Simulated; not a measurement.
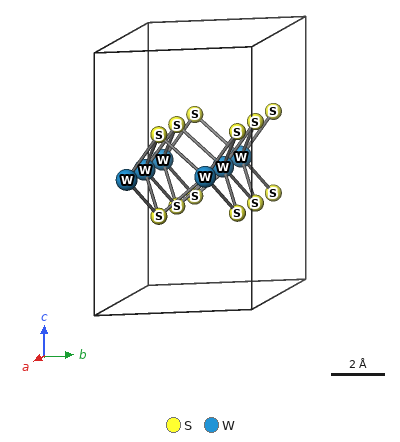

Fig. 1: The structure as given in the input (ball-and-stick view of the 3 × 2 repeat of the cell, with the vacuum cut short, seen slightly off an axis).

## Geometry relaxation of WS$_{2}$

- system: WS$_{2}$ (slab, 3 atoms in the cell)
- method: DFT PBE+D3(BJ), scalar-relativistic, plane waves, PAW, no spin polarisation

The structure derives from an entry of the Crystallography Open Database.

## Input
```yaml
crystal:
  lattice:
    - [3.1341073008, 0.0, 0.0]
    - [-1.5670536504, 2.7361053838, 0.0]
    - [0.0, 0.0, 32.2996392941]
  atoms:
    - { symbol: S, position: [0.3333333333, 0.6666666667, 0.451203879] }
    - { symbol: W, position: [0.6666666667, 0.3333333333, 0.5] }
    - { symbol: S, position: [0.3333333333, 0.6666666667, 0.548796121] }
  periodic: [true, true, false]
basis:
  ecutwfc: 420
kpoints:
  mp_grid: { grid: [12, 12, 1] }
hamiltonian:
  xc: pbe
  dispersion: d3bj
scf:
  occupations: { method: gaussian, width: 0.02 }
output:
  forces: true
  stress: true
  eigenvalues: true
  write_density: true
  write_potential: true
  elf: true
  volumetric_format: npy
relax:
  adjacent_minimum: "off"
  f_tol: 0.003
  max_steps: 40
```

Hardware: 1 thread of Intel Xeon @ 2.90GHz (Ice Lake), 192 GiB of memory available, shared host.

Run as:
```bash
dft run input.yaml --threads 1 --pin off --max-ram 2560MiB --backend cpu --events-out ev --progress --plain --runs-dir out
```

## Log
```
Warning: output.stress: scf.convergence.dr2_threshold = 9e-9 eV (the default of a walk held to its f_tol) is looser than the 3e-10 eV advised for a printed stress (1e-10 eV for each atom of the cell: 3). What an SCF threshold leaves in a stress goes as its square root, and in the free energy as the threshold itself, and one threshold admits the most on a small cell: of the crystals measured, under no hybrid functional and no lock of the moments, on runs that ended without the residual-converged pass, on stresses that held no estimate of that error, the worst erred by over 100 MPa in a component at 1e-7 eV an atom and by under 5 at 1e-10. Every solve of this run answers to scf.convergence.dr2_threshold, and the tensor of one is reported: a single SCF on the reported geometry and on this run's grids (its basis.xc_grid and basis.ecutrho_ratio typed), with scf.convergence.dr2_threshold at 3e-10 eV or tighter, prints it and tightens no other solve. Else set scf.convergence.dr2_threshold to 3e-10 eV or tighter. The threshold is an SCF's pass mark: one that does not reach it within its budget of iterations ends unconverged, or closes short of it on a stop that the run arms, and scf.convergence.dr2_threshold's page says what that costs each kind of run
Engine: dft, x86_64-unknown-linux-gnu
Pseudopotentials: kind: paw
Pseudopotential: S, paw, valence charge 6, recommended cutoff 420 eV (normal), S.paw
Pseudopotential: W, paw, valence charge 14, recommended cutoff 420 eV (normal), W.paw
Functional definition: PBE
  parameter kappa = 0.804
  parameter beta = 0.06672455060314922
  exchange = pbe_x(kappa = kappa, mu = beta*pi^2/3)
  correlation = pbe_c(beta = beta)
Crystal: 3 atoms, lattice volume = 276.977 Å³
Basis set: ecut = 420 eV, 5335 PW (Γ), exchange–correlation on 48×48×432 points (8 copies of the dense FFT grid, shifted against one another)
Bands: 17, of which v1, the nominal top of the filled ones, is band 13 counted from 1 (12 counted from 0)
Symmetry: 4 space group operations
Space group: Amm2 (ITA 38), of the structure as read, at distance tolerance 6.5e-5 Å
k-points: 43 of 144 (time reversal used)
Non-local potential: S, projectors of the file, l = 0: 2, l = 1: 2, l = 2: 2
Non-local potential: W, projectors of the file, l = 0: 3, l = 1: 2, l = 2: 2, l = 3: 1
PAW form: soft (Blöchl's): semilocal exchange-correlation on the pseudo side does not see the compensation charge
PAW one-centre angular grid: S, 110 points (default); XC on 64 Gauss nodes
PAW one-centre angular grid: W, 590 points (default); XC on 64 Gauss nodes
Initial density: superposition of atomic densities (neutral atoms: chi_scale 0, normalization atom), corrected by the library's trained network
Initial wavefunctions: pseudopotential atomic-orbital guess
Functional: x = pbe(κ = 0.804, μ = 0.2195149727645171), c = pbe(β = 0.06672455060314922)
SCF iter   1: F=—  HF=-12192.349169 eV  |F-HF|=—  |Δ(HF+E_count)|=         —  Δρ=2.63e-3  dr2=2.56e-2  ethr=1.77e-3  ⟨swp⟩=16.7  Hψ=7776  notcnv=0
preconditioner: auto → Resta (q_TF=auto, 1.839 Å⁻¹)  ε∞=2.2  [insulator: Δε(μ)=1.968 eV  Ē_g=8.796 eV  σ=0.020 eV  W_gap=1.00  n_scr=18 (ndim 8)  ℏωp=9.5 eV  f_vac=0.780  D(μ)=0.00/eV (n_scr^D=0)  ε∞_Penn≈2.2  vacuum switching on, ρ_ref=5.6e-3 e/Å³]
SCF iter   2: F=—  HF=-12192.354890 eV  |F-HF|=—  |Δ(HF+E_count)|=   5.72e-3  Δρ=1.85e-3  dr2=1.79e-2  ethr=9.84e-5  ⟨swp⟩=5.0  Hψ=2496  notcnv=0
SCF iter   3: F=—  HF=-12192.353181 eV  |F-HF|=—  |Δ(HF+E_count)|=   1.71e-3  Δρ=9.97e-4  dr2=1.16e-3  ethr=6.90e-5  ⟨swp⟩=3.3  Hψ=1298  notcnv=0
SCF iter   4: F=—  HF=-12192.355311 eV  |F-HF|=—  |Δ(HF+E_count)|=   2.13e-3  Δρ=1.55e-4  dr2=5.20e-5  ethr=4.46e-6  ⟨swp⟩=3.7  Hψ=2028  notcnv=0
SCF iter   5: F=—  HF=-12192.355304 eV  |F-HF|=—  |Δ(HF+E_count)|=   7.34e-6  Δρ=4.72e-5  dr2=5.33e-6  ethr=2.00e-7  ⟨swp⟩=3.0  Hψ=1521  notcnv=0
SCF iter   6: F=—  HF=-12192.355304 eV  |F-HF|=—  |Δ(HF+E_count)|=   8.17e-7  Δρ=1.19e-5  dr2=4.20e-7  ethr=2.05e-8  ⟨swp⟩=3.3  Hψ=1652  notcnv=0
SCF iter   7: F=-12192.355305 eV  HF=-12192.355305 eV  |F-HF|=2.41e-8  |Δ(HF+E_count)|=   5.95e-8  Δρ=2.32e-6  dr2=1.74e-8  ethr=8.65e-10  ⟨swp⟩=20.9  Hψ=9320  notcnv=0
SCF 1 converged in 7 iterations: F = -12192.355305 eV  dr2 = 1.74e-8
  greatest PAW one-centre occupation: 1.000 electrons in one spin orbital (limit 2), on the W atom at site 1 (counted from 0), in its partial waves of l = 0
relax step   1: F+E_penalty+E_count = -12192.35530456 eV  Δ(F+E_penalty+E_count) = +0.000e0 eV  max|allowed force component| = 9.089e-2 eV/Å  Δτ_max = 0.0000 Å  (7 SCF iters, dr2 threshold 2.25e-7 eV, accepted)
Initial density: handed on by an earlier stage of this run
Initial wavefunctions: those handed on with the density
iter 1 solved again at ethr=1.24e-6 eV; its pass at ethr=3.10e-3 eV (dr2=3.23e-4 eV) is discarded
SCF iter   1: F=—  HF=-12192.355772 eV  |F-HF|=—  |Δ(HF+E_count)|=         —  Δρ=2.80e-4  dr2=3.20e-4  ethr=1.24e-6  ⟨swp⟩=3.1  Hψ=3364  notcnv=0
preconditioner: auto → Resta (q_TF=auto, 1.839 Å⁻¹)  ε∞=2.2  [insulator: Δε(μ)=1.954 eV  Ē_g=8.800 eV  σ=0.020 eV  W_gap=1.00  n_scr=18 (ndim 8)  ℏωp=9.5 eV  f_vac=0.780  D(μ)=0.00/eV (n_scr^D=0)  ε∞_Penn≈2.2  vacuum switching on, ρ_ref=5.6e-3 e/Å³]
SCF iter   2: F=—  HF=-12192.355715 eV  |F-HF|=—  |Δ(HF+E_count)|=   5.75e-5  Δρ=1.64e-4  dr2=1.98e-4  ethr=1.23e-6  ⟨swp⟩=2.6  Hψ=1195  notcnv=0
SCF iter   3: F=—  HF=-12192.355685 eV  |F-HF|=—  |Δ(HF+E_count)|=   3.02e-5  Δρ=8.94e-5  dr2=1.95e-5  ethr=7.60e-7  ⟨swp⟩=2.8  Hψ=1142  notcnv=0
SCF iter   4: F=—  HF=-12192.355681 eV  |F-HF|=—  |Δ(HF+E_count)|=   3.26e-6  Δρ=2.13e-5  dr2=1.20e-6  ethr=7.49e-8  ⟨swp⟩=3.4  Hψ=1459  notcnv=0
SCF iter   5: F=-12192.355681 eV  HF=-12192.355681 eV  |F-HF|=2.02e-8  |Δ(HF+E_count)|=   7.59e-8  Δρ=4.75e-6  dr2=5.61e-8  ethr=1.99e-9  ⟨swp⟩=21.1  Hψ=9435  notcnv=0
SCF 2 converged in 5 iterations: F = -12192.355681 eV  dr2 = 5.61e-8
relax step   2: F+E_penalty+E_count = -12192.35568126 eV  Δ(F+E_penalty+E_count) = -3.767e-4 eV  max|allowed force component| = 4.561e-2 eV/Å  Δτ_max = 0.0069 Å  (5 SCF iters, dr2 threshold 5.16e-7 eV, accepted)
SCF iter   1: F=—  HF=-12192.355828 eV  |F-HF|=—  |Δ(HF+E_count)|=         —  Δρ=9.06e-5  dr2=3.54e-5  ethr=1.31e-6  ⟨swp⟩=2.7  Hψ=2129  notcnv=0
preconditioner: auto → Resta (q_TF=auto, 1.839 Å⁻¹)  ε∞=2.2  [insulator: Δε(μ)=1.966 eV  Ē_g=8.805 eV  σ=0.020 eV  W_gap=1.00  n_scr=18 (ndim 8)  ℏωp=9.5 eV  f_vac=0.781  D(μ)=0.00/eV (n_scr^D=0)  ε∞_Penn≈2.2  vacuum switching on, ρ_ref=5.6e-3 e/Å³]
SCF iter   2: F=—  HF=-12192.355791 eV  |F-HF|=—  |Δ(HF+E_count)|=   3.79e-5  Δρ=5.36e-5  dr2=2.21e-5  ethr=1.36e-7  ⟨swp⟩=3.4  Hψ=1826  notcnv=0
SCF iter   3: F=—  HF=-12192.355787 eV  |F-HF|=—  |Δ(HF+E_count)|=   3.43e-6  Δρ=2.78e-5  dr2=1.82e-6  ethr=8.50e-8  ⟨swp⟩=2.5  Hψ=1081  notcnv=0
SCF iter   4: F=-12192.355787 eV  HF=-12192.355787 eV  |F-HF|=4.71e-8  |Δ(HF+E_count)|=   3.36e-7  Δρ=6.41e-6  dr2=1.02e-7  ethr=5.00e-10  ⟨swp⟩=18.1  Hψ=9787  notcnv=0
SCF 3 converged in 4 iterations: F = -12192.355787 eV  dr2 = 1.02e-7
relax step   3: F+E_penalty+E_count = -12192.35578680 eV  Δ(F+E_penalty+E_count) = -1.055e-4 eV  max|allowed force component| = 2.396e-3 eV/Å  Δτ_max = 0.0023 Å  (4 SCF iters, dr2 threshold 1.30e-7 eV, accepted)
iter 1 solved again at ethr=3.66e-10 eV; its pass at ethr=3.10e-3 eV (dr2=9.53e-8 eV) is discarded
SCF iter   1: F=—  HF=-12192.355814 eV  |F-HF|=—  |Δ(HF+E_count)|=         —  Δρ=6.26e-6  dr2=9.56e-8  ethr=3.66e-10  ⟨swp⟩=1.0  Hψ=2494  notcnv=0
preconditioner: auto → Resta (q_TF=auto, 1.839 Å⁻¹)  ε∞=2.2  [insulator: Δε(μ)=1.966 eV  Ē_g=8.806 eV  σ=0.020 eV  W_gap=1.00  n_scr=18 (ndim 8)  ℏωp=9.5 eV  f_vac=0.780  D(μ)=0.00/eV (n_scr^D=0)  ε∞_Penn≈2.2  vacuum switching on, ρ_ref=5.6e-3 e/Å³]
SCF iter   2: F=—  HF=-12192.355787 eV  |F-HF|=—  |Δ(HF+E_count)|=   2.70e-5  Δρ=3.27e-6  dr2=4.97e-8  ethr=3.66e-10  ⟨swp⟩=3.3  Hψ=1437  notcnv=0
SCF iter   3: F=—  HF=-12192.355787 eV  |F-HF|=—  |Δ(HF+E_count)|=   3.86e-9  Δρ=2.31e-6  dr2=1.73e-8  ethr=1.91e-10  ⟨swp⟩=2.4  Hψ=1107  notcnv=0
SCF iter   4: F=-12192.355787 eV  HF=-12192.355787 eV  |F-HF|=1.20e-10  |Δ(HF+E_count)|=   1.09e-9  Δρ=4.82e-7  dr2=7.23e-10  ethr=3.46e-11  ⟨swp⟩=15.5  Hψ=7377  notcnv=0
SCF 4 converged in 4 iterations: F = -12192.355787 eV  dr2 = 7.23e-10
relax step   4: F+E_penalty+E_count = -12192.35578683 eV  Δ(F+E_penalty+E_count) = -3.677e-8 eV  max|allowed force component| = 2.396e-3 eV/Å  Δτ_max = 0.0000 Å  (4 SCF iters, accepted)
```

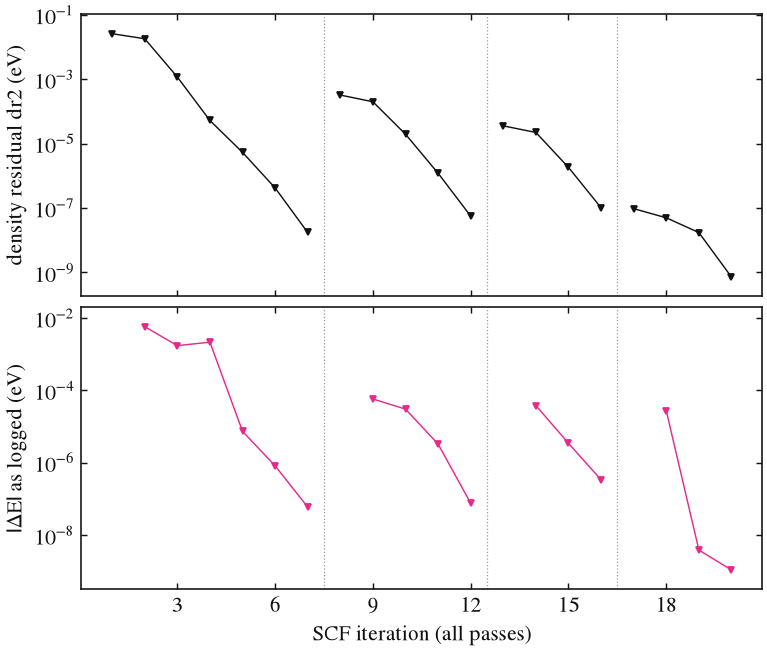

Fig. 2: Convergence of the self-consistent field: density residual dr2 and size of the energy change against the SCF iteration. The dotted lines part the SCF passes of the relaxation: geometry steps, rejected trials and re-solves on a re-selected basis. The passes take 7, 5, 4 and 4 iterations.

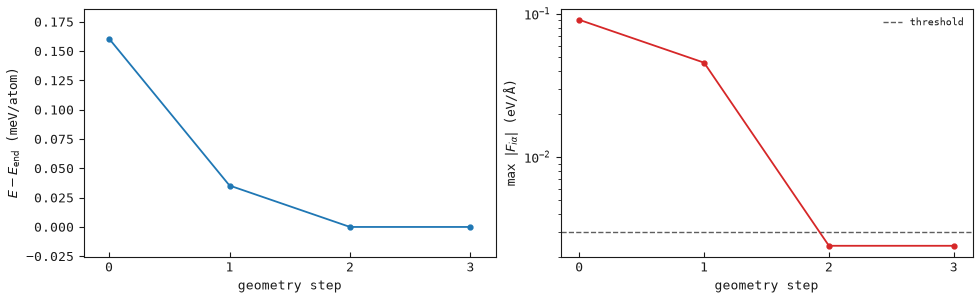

Fig. 3: Progress of the relaxation, step by step (the first geometry is step 0 here and step 1 in the log). The largest moves, 0.005 Å, are those of S1 and S3. By element the largest moves are S 0.005 Å, W 0.002 Å. The cell doesn't change. The energy falls by 0.2 meV per atom in 3 geometry steps. The largest force component goes from 0.091 to 0.0024 eV/Å. (Atoms are counted from 1 in the order of the input.)

```
SCF converged after 4 iterations
Free energy (F): -12192.355787 eV
Harris-Foulkes:  -12192.355787 eV  (|F-HF|=1.20e-10)
Internal energy: -12192.355787 eV  (E = F + TS)
E sigma→0 (E₀):  -12192.355787 eV
Fermi energy:    -4.685139 eV
--- Per-component energies (eV) ---
  E_band       = -621.821875
  E_kinetic    = 666.769907
  E_local      = -48893.985352  (includes V_loc(G=0)·N_el)
  E_nonlocal   = 57.308252
  E_hartree    = 24049.199193
  E_xc         = -462.299464
  E_vxc        = -415.197188  (∫ρ·V_xc dr)
  E_paw        = -9763.151839  (= ΣΔE_a)
  E_vpaw       = -135.116091  (= ΣTr[D̂ρ^β])
  E_aug_tail   = -0.000063  (compensation charges beyond the density's cutoff)
  E_ewald      = 22154.740191
  E_disp       = -0.936612  (pairwise vdW)
  E_smearing   = -0.000000  (= −TS)
  E_closure    = 0.000000  (closes the sum)
  Σ components = -12192.355787   (vs F -12192.355787, Δ=0.00e0)
--- Forces (eV/Å), atoms counted from 1 ---
  atom   1  S     -0.00000000     0.00119806     0.00042528
  atom   2  W      0.00000000    -0.00239664     0.00000000
  atom   3  S     -0.00000000     0.00119806    -0.00042528
  max |Σ_I F_I| component: 5.08e-7 eV/Å
--- 2D stress c σ (N/m, compression-positive) ---
        1.257290       0.000000       0.000000
        0.000000       0.241670       0.000000
        0.000000       0.000000       0.000000
  P = ½ c Tr σ = 0.7495 N/m
--- Band table (eV; the first three rows and the last of 43) ---
  k-point 0: bands = ["-79.5859", "-43.8903", "-43.7050", "-43.6905", "-20.5389", "-18.9104", "-12.1366", "-8.5071", "-8.4085", "-7.9138", "-7.2320", "-7.1718", "-5.8561", "-2.7244", "-2.6745", "-2.6249", "-2.5398"]
  k-point 1: bands = ["-79.5847", "-43.8858", "-43.7304", "-43.6962", "-20.4207", "-18.8662", "-11.9944", "-8.8084", "-8.2923", "-8.2740", "-7.3556", "-7.0874", "-5.9033", "-2.9296", "-2.8189", "-2.6437", "-2.4603"]
  k-point 2: bands = ["-79.5811", "-43.8733", "-43.7990", "-43.7119", "-20.0839", "-18.7407", "-11.6115", "-9.5092", "-8.9158", "-7.9723", "-7.7837", "-7.1188", "-6.1422", "-3.3693", "-2.8670", "-2.7954", "-1.9720"]
  k-point 42: bands = ["-79.5659", "-44.0033", "-43.8603", "-43.8198", "-18.3281", "-18.0648", "-11.4605", "-11.0186", "-9.8213", "-9.3007", "-8.9964", "-7.6383", "-6.2920", "-3.2151", "-2.2817", "-2.1389", "-0.4840"]
--- Relaxed structure (4 steps of the walk, 4 accepted, 0 SCFs on fresh bases) ---
  F+E_penalty+E_count = -12192.35578683 eV   max|allowed force component| = 2.396e-3 eV/Å
  cell:  # Å, volume = 276.9774 Å³
    - [3.1341073008, 0.0, 0.0]
    - [-1.5670536504, 2.7361053838, 0.0]
    - [0.0, 0.0, 32.2996392941]
  atoms:
    - { symbol: S, position: [0.3334841177293266, 0.6669682354586536, 0.4510636701929162] }
    - { symbol: W, position: [0.6663650978913462, 0.3327301957826926, 0.5] }
    - { symbol: S, position: [0.3334841177293266, 0.6669682354586536, 0.5489363298070837] }
```

## Trajectory as extended XYZ (Å, eV, eV/Å), 4 frames, from step=1 to step=4
```
3
Lattice="3.1341 0.0000 0.0000 -1.5671 2.7361 0.0000 0.0000 0.0000 32.2996" Properties=species:S:1:pos:R:3:forces:R:3 step=1 energy=-12192.35530
S     0.0000    1.8241   14.5737    0.0000   0.0286  -0.0909
W     1.5671    0.9120   16.1498    0.0000  -0.0572   0.0000
S     0.0000    1.8241   17.7259    0.0000   0.0286   0.0909
3
Lattice="3.1341 0.0000 0.0000 -1.5671 2.7361 0.0000 0.0000 0.0000 32.2996" Properties=species:S:1:pos:R:3:forces:R:3 step=2 energy=-12192.35568
S     0.0000    1.8250   14.5669    0.0000  -0.0038   0.0456
W     1.5671    0.9101   16.1498    0.0000   0.0076   0.0000
S     0.0000    1.8250   17.7327    0.0000  -0.0038  -0.0456
3
Lattice="3.1341 0.0000 0.0000 -1.5671 2.7361 0.0000 0.0000 0.0000 32.2996" Properties=species:S:1:pos:R:3:forces:R:3 step=3 energy=-12192.35579
S     0.0000    1.8249   14.5692    0.0000   0.0012   0.0005
W     1.5671    0.9104   16.1498    0.0000  -0.0024   0.0000
S     0.0000    1.8249   17.7304    0.0000   0.0012  -0.0005
3
Lattice="3.1341 0.0000 0.0000 -1.5671 2.7361 0.0000 0.0000 0.0000 32.2996" Properties=species:S:1:pos:R:3:forces:R:3 step=4 energy=-12192.35579
S     0.0000    1.8249   14.5692    0.0000   0.0012   0.0004
W     1.5671    0.9104   16.1498    0.0000  -0.0024   0.0000
S     0.0000    1.8249   17.7304    0.0000   0.0012  -0.0004
```

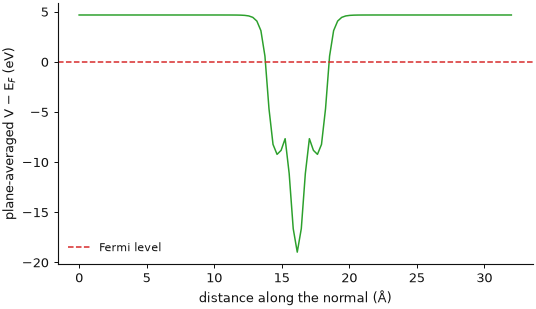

Fig. 4: Plane average of the electrostatic potential energy of an electron across the cell, from the Fermi level. The vacuum level lies 4.69 eV above the Fermi level.

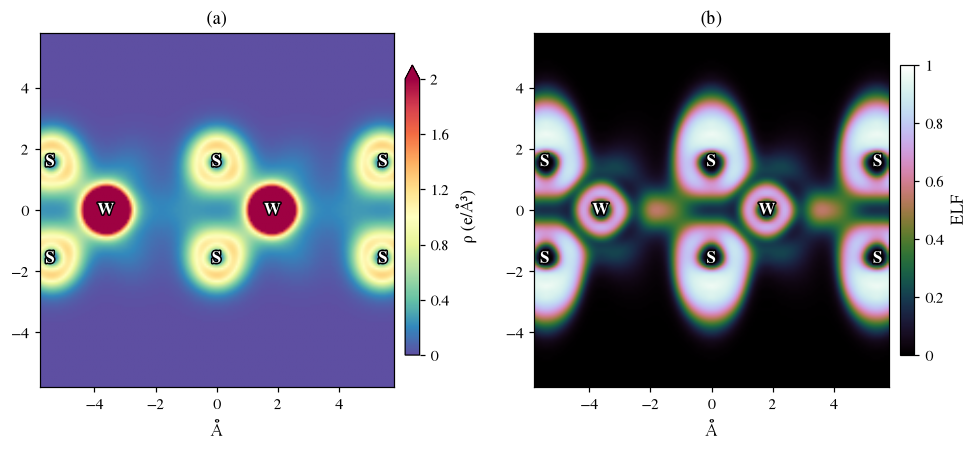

Fig. 5: (a) valence electron density; (b) electron localisation function on the (110) plane of the calculation cell, a cut from vacuum to vacuum. The section cuts through S and W sites. W–S (2.41 Å): the density is about 0.63 e/Å³ at the midpoint; the ELF is about 0.50 at the midpoint. The density dies away to nearly zero in the vacuum. The strong features right at W lie inside the PAW spheres (semicore, d or f shells) and say nothing about bonding. The plotted fields are those of the smooth pseudo-waves, so they aren't physical inside the PAW spheres.

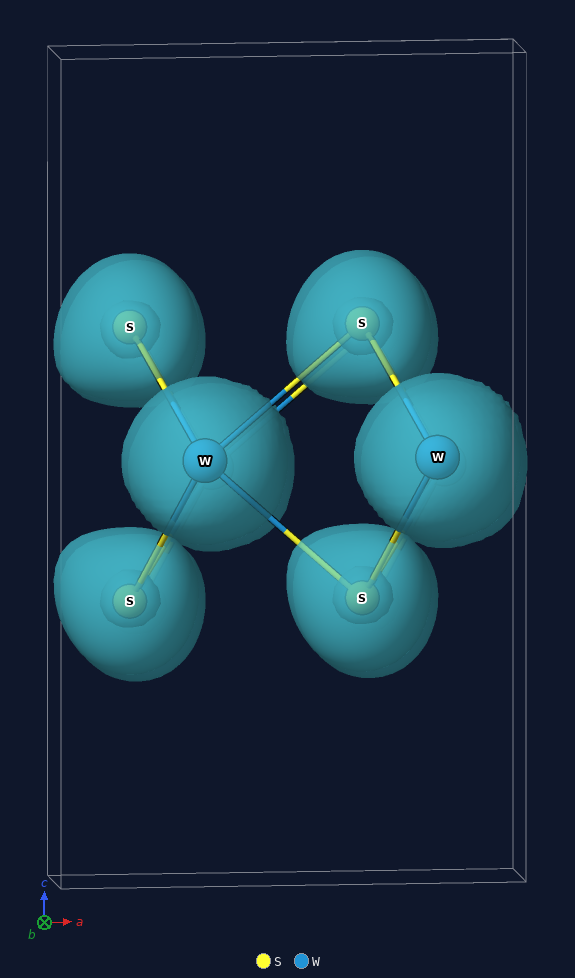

Fig. 6: Isosurface of the valence charge density (pseudo) at 0.8 e/Å³ (cyan), seen at an oblique angle. Sticks mark near contacts. At this value the density breaks into separate islands; it holds about 55 % of the electrons treated as valence (semicore included). It is pinched off along the W–S (2.41 Å) contacts. On the grid the lowest density along these lines, outside the cores, is 0.63 e/Å³ (W–S, 2.41 Å).

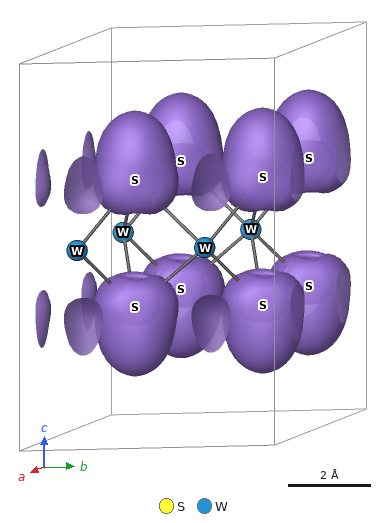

Fig. 7: Isosurface of the ELF at 0.75 (purple), seen slightly off an axis. Core shells and regions of very low density are left out. Sticks mark near contacts. Counts are for one cell; the picture repeats the cell along the surface. Profiles from the grid: W–S (2.41 Å): the ELF is about 0.50 at the midpoint.

## Summary

```tsv
quantity	value
outcome	converged
electrons treated	26
free energy	−12192.3558 eV
vacuum level above the Fermi level, top face	4.69 eV
vacuum level above the Fermi level, bottom face	4.69 eV
Fermi energy	−4.685 eV
gap on the k-point mesh	1.97 eV
final volume	276.98 Å³
vacuum level above the Fermi level (upper face)	4.69 eV
largest force (length of the vector) at the end	0.002 eV/Å
wall time	76 s
peak memory	0.58 GiB
```

## Remarks

Warnings of the run: the SCF threshold is looser than advised for the printed stress. Spin–orbit coupling is left out, which matters for W.
